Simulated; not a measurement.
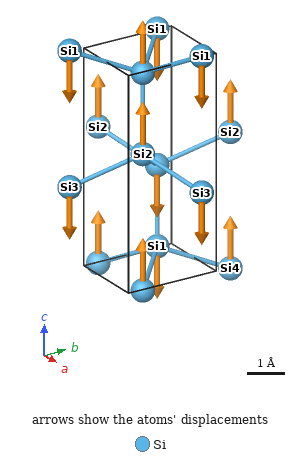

Phonons of crystalline Si relaxed at 8 GPa, space group P6₃/mmc (No. 194), at the zone centre. The optical levels lie at 72 (×2), 383, 464, 536 (×2), 544 (×2), 546 cm⁻¹. One mode is drawn. Displacements are drawn as orange arrows; their common scale and sign are arbitrary. Style: ball-and-stick. Shown: the cell of the calculation, slightly off an axis.

Theory: DFT LDA, scalar-relativistic, plane waves, PAW. Set-up: plane-wave cutoff 420 eV; k-point mesh 12 × 12 × 6; occupations gaussian; smearing width 0.01 eV; target pressure 8 GPa; no spin polarisation.

Frequencies are those without the non-analytic (LO–TO) term.

**Which of these frequencies is the drawn mode's?**

The level at 383 cm⁻¹. This is the B₁g mode, optical level 2 of 6, counted from below, silent by symmetry (neither infrared- nor Raman-active). All motion is along c; atoms of one kind move against one another, with no net shift of their sublattice; it mainly bends the Si–Si bonds.

Cost: the LDA phonon run behind this needed 1.7 min of wall time on one thread of Arm Neoverse N1. The command was `dft run input.yaml --threads 1 --pin off --max-ram 1228MiB --backend cpu --events-out ev --progress --plain --runs-dir out`. The host was shared, and the program was a development build.
